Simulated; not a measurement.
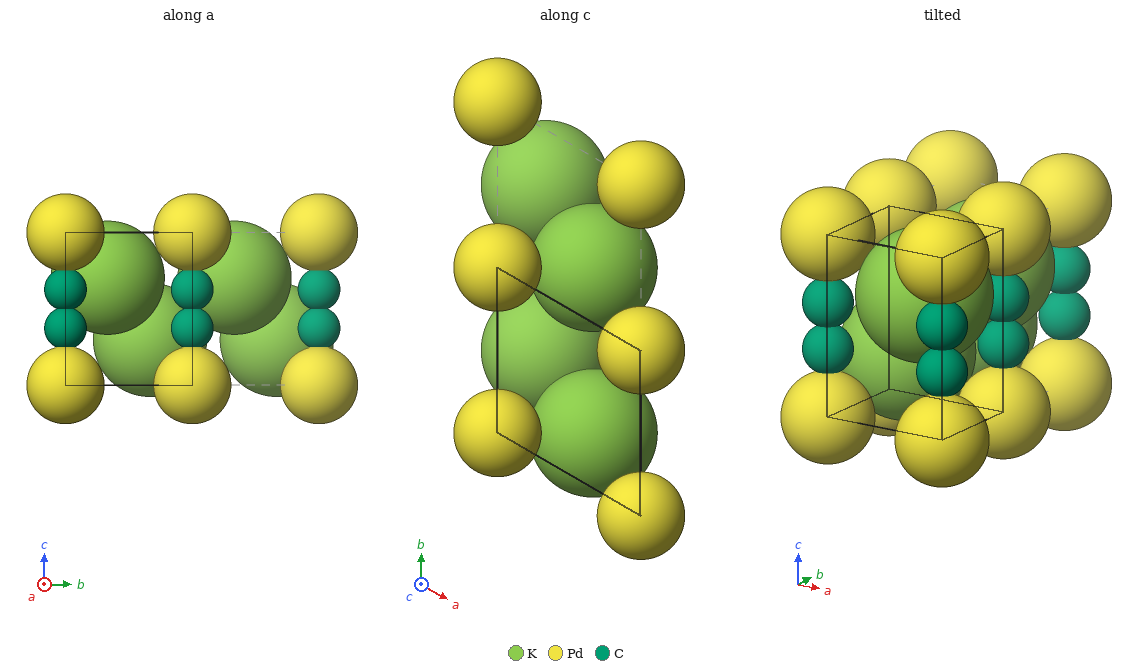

Shown here is a space-filling view of the crystal, taken along the a axis, along the c axis and slightly off an axis. Shown are 1×2×1 repeats of the conventional unit cell, one of them outlined in solid lines. Cell: a = 5.202 Å, b = 5.202 Å, c = 5.423 Å, α = 90.00°, β = 90.00°, γ = 120.00°.

What structure is drawn here?

It has the composition K2PdC2. Space group P-3m1 (No. 164), lattice primitive hexagonal. The cell holds 5 atoms (2 K, 1 Pd, 2 C), Z = 1. Pd is coordinated by two C in a linear arrangement at about 2.0 Å. The coordination shell of C holds six K, one Pd and one C in a distorted cubic arrangement (about 3.0 to 3.5 Å to K, 2.0 Å to Pd, 1.4 Å to C).

The structure was taken from a structure listed in the Materials Project. The cell was then strained or its atoms displaced on purpose. It went into a calculation with the program.

At this level of theory the cell isn't at rest (stretched, at -8 GPa and force components up to 5.0 eV/Å), so its distances can differ from those at equilibrium, the more so the softer the solid.

The LDA single point behind this (5 atoms in its input) took 5.8 s of wall time on one thread (processor not recorded). The program was a development build.
